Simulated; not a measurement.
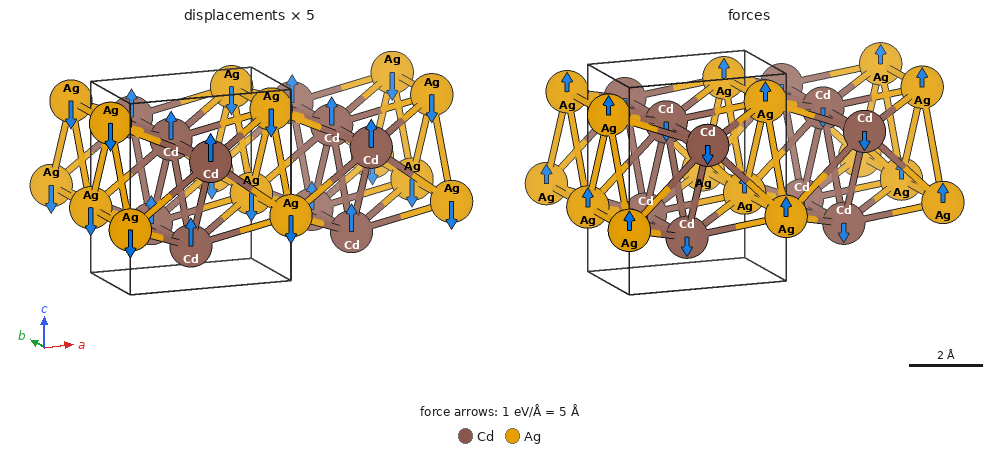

Left: a symmetric starting cell of CdAg, with blue arrows for the displacements applied to it (without the part that the change of the cell carries along). Right: the displaced structure with the computed forces. Besides, the cell is strained by +8.4 % along c, +4.8 % along b, −2.4 % along a (volume +10.9 %). A ball-and-stick model of the conventional cell (2 times the calculation's cell), repeated 2 × 2 × 1 with one cell outlined, seen slightly off an axis. Lengths and directions refer to the drawn axes.

All numbers below come from DFT LDA, scalar-relativistic, plane waves, PAW. (plane-wave cutoff 420 eV; k-point mesh 10 × 16 × 16; occupations gaussian; smearing width 0.1 eV; no spin polarisation)

### How do the forces relate to the distortion?

Atoms are displaced by 0.16 Å relative to the cell: Ag 0.16 Å along −c, Cd 0.16 Å along +c. No relaxation follows. The starting cell wasn't computed here and needn't be at equilibrium, so the pressure needn't be due to the change alone. The pressure is −10.0 GPa (not all of it need come from the change, since the unchanged cell can be under pressure at this level too). The principal stresses (compression positive) are −9.1 GPa along a, −9.9 GPa along b, −10.9 GPa along c. The largest forces, 0.11 eV/Å, act on Cd and Ag; on the Ag atom it points along +c. The forces point straight back along the displacements (cosine −1.00). Among the bonded contacts that change: Ag–Cd 2.945 → 3.203 Å, Ag–Ag 3.077 → 3.310 Å, Cd–Cd 3.077 → 3.310 Å, Cd–Cd 2.951 → 3.093 Å. The space group stays Amm2 (No. 38).

Time and hardware: the LDA single point behind this (2 atoms in its input) needed 60 s of wall time on one thread (processor not recorded). Launch command: `dft run input.yaml --threads 1 --pin off --max-ram 1331MiB --backend cpu --events-out ev --progress --plain --runs-dir out`. The program was a development build.
